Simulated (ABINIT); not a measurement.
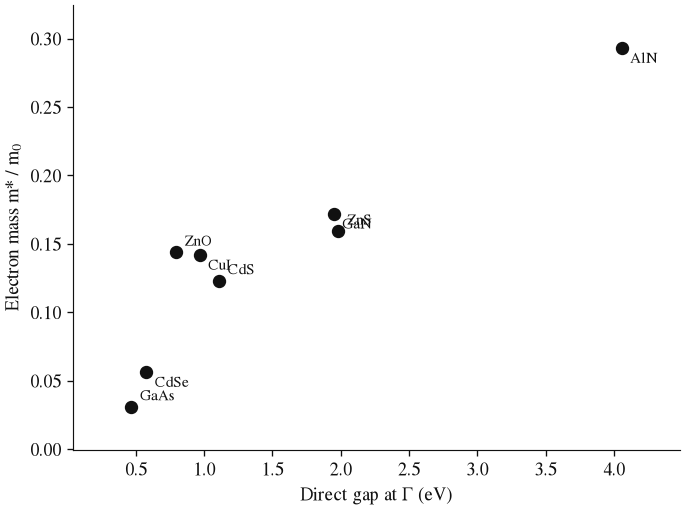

Electron mass at the conduction-band bottom at Γ (harmonic mean of the principal masses, from density-functional perturbation theory in ABINIT) against the direct gap on the same cell, functional and potentials, for wurtzite compounds. No spin polarisation, no spin-orbit coupling; potentials: PseudoDojo NC SR LDA v0.4.1 standard, PseudoDojo NC SR PBE v0.4.1 standard and PseudoDojo NC SR PBEsol v0.4.1 standard.

> How does the electron mass follow the gap?

The two-band k·p rule m0/m* = 1 + Ep/Eg turns each pair into an energy Ep: GaAs 14.7, CdSe 9.6, ZnO 4.7, CuI 5.8, CdS 7.9, GaN 9.4, ZnS 10.5 and AlN 9.8 eV, with a median of 9.5 eV. Ep varies from compound to compound, so the gap fixes the mass only roughly.

| compound | functional | a (Å) | gap at Γ (eV) | m*/m0 |
| --- | --- | --- | --- | --- |
| GaAs | PBE | 3.994 | 0.467 | 0.031 |
| CdSe | PBEsol | 4.300 | 0.575 | 0.056 |
| ZnO | LDA | 3.249 | 0.790 | 0.144 |
| CuI | PBEsol | 4.310 | 0.966 | 0.142 |
| CdS | PBE | 4.199 | 1.109 | 0.123 |
| GaN | PBEsol | 3.180 | 1.948 | 0.172 |
| ZnS | LDA | 3.811 | 1.981 | 0.159 |
| AlN | PBE | 3.128 | 4.057 | 0.293 |

This Ep is only what the two-band rule gives at this level of theory; tabulated Kane energies are larger. An understated gap makes such a mass too light. Spin-orbit coupling is left out, which matters for I, Se and As. The usual form of GaAs is zincblende. ZnO: the cell was built from a pattern and not relaxed, so its bond lengths can be off. The usual form of CuI is zincblende. The usual form of ZnS is zincblende, though both occur.

Timing: 16 timed runs behind this (inputs of 4 atoms) needed 36 s to 21 min of wall time each (median 2.6 min), on 1 to 4 threads or MPI ranks of various AMD EPYC, Arm Neoverse and Intel Xeon processors. Of these: LDA single point (2 runs), 53 s to 2.2 min each on one thread; PBE single point (3 runs), 71 s to 2.8 min each on one thread; PBEsol single point (3 runs), 36 s to 5.9 min each on 1 to 4 threads or MPI ranks. This isn't a like-for-like benchmark. The hosts were shared, so the times are rough.
